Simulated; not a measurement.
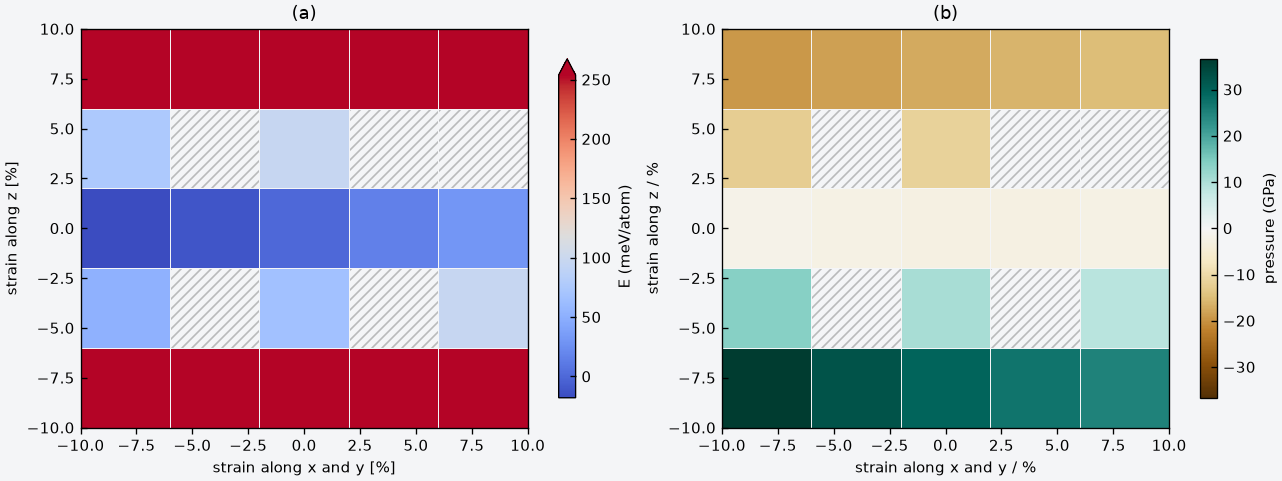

AuCN (P6mm, No. 183; 3 atoms in the cell). The cell is strained homogeneously, by one strain along x and y and another along z, with fractional coordinates fixed (x along [1 0 0], z along [0 0 1] of the conventional cell). The first coordinate is: strain along x and y; the second: strain along z. Grid: 5 × 5 points. At 5 points there is no value. Points are written as (first, second). Energies: meV/atom, counted from the unstrained cell. The D3 coefficients switch with the coordination numbers inside this range, which puts artificial structure into the map. The reference cell is the one listed in the database, not relaxed at this level. These are results of DFT PBE+D3(BJ), scalar-relativistic, plane waves, PAW, not measurements. Settings: cutoff 420 eV, k-mesh 9×9×6 in the order of the run's cell vectors, gaussian smearing 0.05 eV, no spin polarisation.

Panel (a) is the energy and panel (b) the computed pressure on the same grid.

Drawn: one coloured cell a grid point, one colour for all values above the top of the scale, hatched blanks where no value was computed.

Question: How does the pressure vary over the map, and what is it at the lowest grid point?

Answer: It runs from −19.4 GPa at (−8 %, 8 %) to 36.6 GPa at (−8 %, −8 %). At the lowest grid point, (−8 %, 0 %), it is −1.8 GPa. That point lies on the edge of the scan.

```tsv
strain along z ↓, strain along x and y →	−8	−4	0	4	8
8	−19.4	−18.6	−17.4	−16.2	−15.1
4	−12.4	–	−11.6	–	–
0	−1.8	−2.5	−2.7	−2.6	−2.5
−4	14.0	–	10.5	–	8.8
−8	36.6	32.6	29.5	27.1	25.0
```
